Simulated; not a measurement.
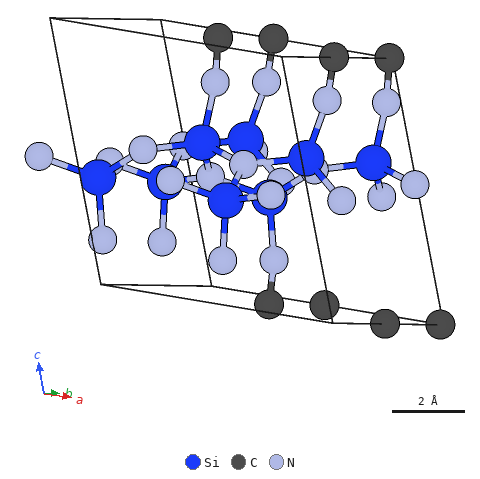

Starting frame of a dynamics run of a 28-atom cell of Si2CN4 (set up in Aea2). A ball-and-stick model of the simulation cell, seen from a free direction. Bonds to atoms that aren't drawn are left out.

These are results of DFT PBE, scalar-relativistic, plane waves, PAW, not measurements.

Input file:
```yaml
crystal:
  lattice:
    - [-5.7073670187, 0.0, 5.0555778807]
    - [5.7073670187, 0.0, 5.0555778807]
    - [0.0, 7.2315137848, -2.5277889403]
  atoms:
    - { symbol: Si, position: [0.0204750189, 0.1182379034, 0.4051645048] }
    - { symbol: Si, position: [0.5204750189, 0.6182379034, 0.4051645048] }
    - { symbol: Si, position: [0.915655651, 0.8178927665, 0.5948354952] }
    - { symbol: Si, position: [0.415655651, 0.3178927665, 0.5948354952] }
    - { symbol: Si, position: [0.1182379034, 0.5204750189, 0.4051645048] }
    - { symbol: Si, position: [0.6182379034, 0.0204750189, 0.4051645048] }
    - { symbol: Si, position: [0.8178927665, 0.415655651, 0.5948354952] }
    - { symbol: Si, position: [0.3178927665, 0.915655651, 0.5948354952] }
    - { symbol: C, position: [0.4908611821, 0.4908611821, 0.0] }
    - { symbol: C, position: [0.9908611821, 0.9908611821, 0.0] }
    - { symbol: C, position: [0.9908611821, 0.4908611821, 0.0] }
    - { symbol: C, position: [0.4908611821, 0.9908611821, 0.0] }
    - { symbol: "N", position: [0.0198385814, 0.0531484771, 0.1706888791] }
    - { symbol: "N", position: [0.5198385814, 0.5531484771, 0.1706888791] }
    - { symbol: "N", position: [0.9678040375, 0.9344941419, 0.8293111209] }
    - { symbol: "N", position: [0.4678040375, 0.4344941419, 0.8293111209] }
    - { symbol: "N", position: [0.0531484771, 0.5198385814, 0.1706888791] }
    - { symbol: "N", position: [0.5531484771, 0.0198385814, 0.1706888791] }
    - { symbol: "N", position: [0.9344941419, 0.4678040375, 0.8293111209] }
    - { symbol: "N", position: [0.4344941419, 0.9678040375, 0.8293111209] }
    - { symbol: "N", position: [0.7444666955, 0.6177970617, 0.5417964562] }
    - { symbol: "N", position: [0.2444666955, 0.1177970617, 0.5417964562] }
    - { symbol: "N", position: [0.3468988336, 0.4735684674, 0.4582035438] }
    - { symbol: "N", position: [0.8468988336, 0.9735684674, 0.4582035438] }
    - { symbol: "N", position: [0.1177970617, 0.7444666955, 0.5417964562] }
    - { symbol: "N", position: [0.6177970617, 0.2444666955, 0.5417964562] }
    - { symbol: "N", position: [0.9735684674, 0.3468988336, 0.4582035438] }
    - { symbol: "N", position: [0.4735684674, 0.8468988336, 0.4582035438] }
basis:
  ecutwfc: 420
kpoints:
  mp_grid: { grid: [2, 2, 2], shift: [0.5, 0.5, 0.5] }
hamiltonian:
  xc: pbe
scf:
  occupations: { method: fermi_dirac, width: 0.2585 }
  lower_state_search: "off"
  convergence: { dr2_threshold: 1.0e-07 }
output:
  forces: true
  stress: true
md:
  timestep: 2.0
  n_steps: 158
  ensemble: nvt_langevin
  temperature: 3000.0
  initial_velocities: maxwell_boltzmann
  seed: 1361
  friction: 0.02
```

Command:
```bash
dft run input.yaml --threads 4 --pin off --max-ram 2560MiB --backend cpu --events-out ev --progress --plain --runs-dir out
```

> Predict how the run goes.

Over the second half the temperature averages 2993 K (spread ±422 K). The potential energy in the second half lies on average 410 meV per atom above the first frame. The mean pressure there is −8.3 GPa. Root-mean-square distances from the starting positions over the second half, with the common drift of all atoms taken out: N 0.39 Å, C 0.36 Å, Si 0.26 Å. Against the typical shortest distance between atoms in the first frame, about 1.8 Å these are wide excursions, but the first-neighbour bonds of the start all hold: the network flexes, or its layers or units shift against each other, without breaking.

Along the run (each row but the first and the last is the mean over the interval that it begins):

| time (fs) | potential energy (meV/atom) | T (K) | p (GPa) |
| --- | --- | --- | --- |
| 0.0 | 0.0 | 2893 | -12.0 |
| 38.0 | 315.4 | 2463 | -9.1 |
| 76.0 | 362.2 | 2950 | -7.6 |
| 114.0 | 410.5 | 2918 | -8.0 |
| 152.0 | 404.8 | 2891 | -9.6 |
| 190.0 | 434.5 | 3353 | -8.2 |
| 228.0 | 420.9 | 2908 | -8.3 |
| 266.0 | 385.4 | 2848 | -7.9 |
| 304.0 | 366.8 | 2982 | -6.5 |

The paths of the atoms:

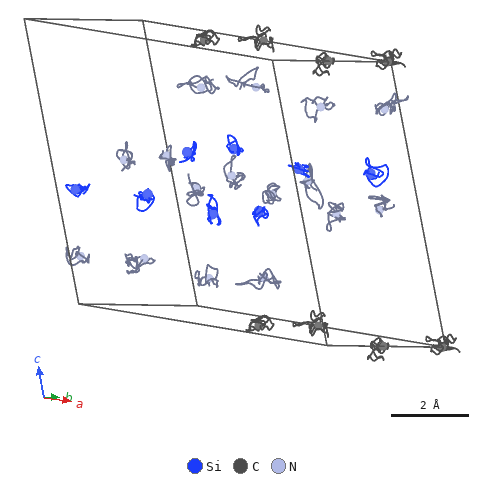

Cost: 12 min on 4 threads of Intel(R) Xeon(R) Processor @ 2.30GHz, on a shared host, peak memory 1.2 GiB.
